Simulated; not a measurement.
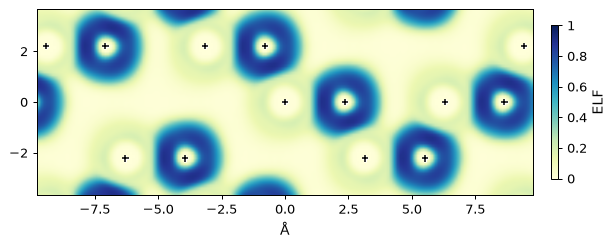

The ELF on a plane through atoms (crosses mark nuclei in the plane).

Method: DFT PBE, scalar-relativistic, plane waves, PAW.

Candidates:
A. ZnS, a = 3.85 Å, b = 3.85 Å, c = 18.87 Å, α = 90.00°, β = 90.00°, γ = 120.00°. Space group P6₃mc; a cell that goes back to a database of computed crystals (as listed there, or changed since), not necessarily the ambient phase.
B. Zn15FeSe16 (cell charge −1, with a compensating background) (cell with a defect), a = 9.93 Å, b = 9.93 Å, c = 9.93 Å, α = 109.47°, β = 109.47°, γ = 109.47°. Spin-polarised.
C. BaTiO3, a = 5.73 Å, b = 5.73 Å, c = 7.07 Å, α = 90.00°, β = 90.00°, γ = 120.00°. Space group R3m; computed without spin polarisation.

**Which system is this?**

Candidate A: ZnS on the (110) plane of the conventional cell, which holds Zn and S. Zn–S (2.36 Å): the ELF peaks at about 0.90 in the valence shell of S, 0.8 Å from its nucleus, and is about 0.55 at the midpoint.

Wall times, where recorded: PBE cell relaxation (12 atoms), 86 s on 4 threads of Intel Xeon Platinum 8259CL (Skylake/Cascade Lake); PBE relaxation (32 atoms), 3.6 min on 4 threads of Arm Neoverse V2. This isn't a like-for-like benchmark. The hosts were shared, so the times are rough. The program was a development build.
